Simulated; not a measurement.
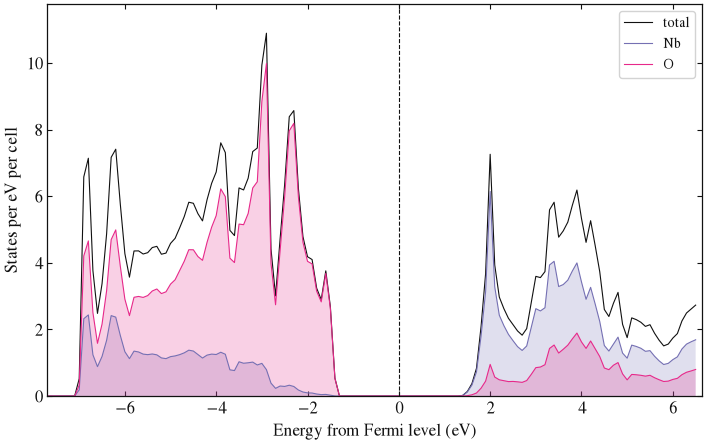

Write a caption that states what the plot shows.

Density of states of Nb₂O₅, space group C2/m, 7 atoms in the cell. Level of theory: DFT r2SCAN, scalar-relativistic, plane waves, PAW, no spin polarisation, 6×6×6 k mesh. Energies are counted from the Fermi level. The partial curves are projected on Löwdin-orthogonalised atomic shells.

There is a gap; over the k points computed it is 2.73 eV. By projected weight, the top eV of the valence band is O almost alone; the bottom eV of the conduction band is Nb (85 %) and O (15 %). The upper group of valence states starts about 5.6 eV under the valence-band top (which lies at −1.4 eV on this axis), with a gap beneath it; it holds about 30 electrons a cell. The tallest peak in the window is at −2.9 eV; by projected weight it is O almost alone.

Time and hardware: the r2SCAN single point behind this (7 atoms in its input) needed 80 s of wall time on 2 threads of Intel Xeon 6975P-C (Granite Rapids), with a peak memory of 1.1 GiB. The host was shared with other jobs. The program was a development build.
